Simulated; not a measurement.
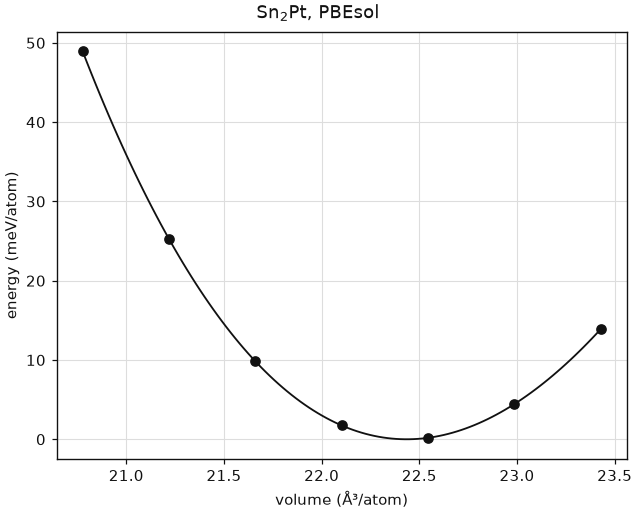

The plot gives the computed energy against volume for Sn₂Pt, space group Fm-3m (No. 225).

Starting cell:
```
CELL_PARAMETERS angstrom
0.00000 3.21250 3.21250
3.21250 0.00000 3.21250
3.21250 3.21250 0.00000
ATOMIC_POSITIONS crystal
Pt 0.00000 0.00000 0.00000
Sn 0.75000 0.75000 0.75000
Sn 0.25000 0.25000 0.25000
```

Method: plane-wave DFT, no spin polarisation; energies at scaled volumes of the given cell, shape and fractions fixed, counted from the fit's minimum, third-order Birch-Murnaghan fit. Level: PBEsol.

| setting | value |
| --- | --- |
| k mesh | 7×7×7 |
| occupations | Fermi–Dirac |
| smearing width | 0.05 eV |
| potentials | built-in PAW |
| wave cutoff | 420 eV |
| density cutoff | 1680 eV |

This calculation gives: equilibrium volume 22.43 Å³/atom and bulk modulus 110 GPa.

Now Sn is replaced by Al on all its sites, which gives Al₂Pt in the same structure. The second calculation uses k mesh 8×8×8. How do these quantities change?

The equilibrium volume falls from 22.43 to 17.09 Å³/atom (−24 %) and the bulk modulus rises from 110 to 139 GPa (+26 %).

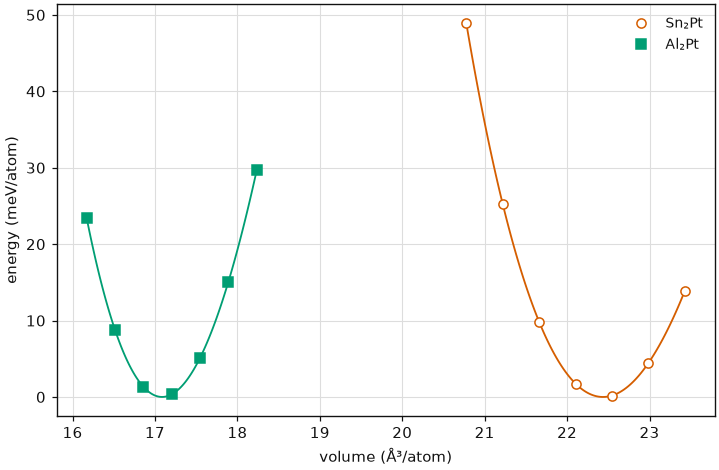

The two results together.

For both, limits of the calculation: spin-orbit coupling left out, heavy elements.

V0 and the bulk modulus come from third-order Birch–Murnaghan fits.

Of two timed runs behind this (PBEsol equation of state; inputs of 3 atoms), the shorter needed 8.5 s of wall time and the longer 16 s, on one thread of Intel Xeon at 2.3 GHz. The hosts were shared with other jobs. The program was a development build.
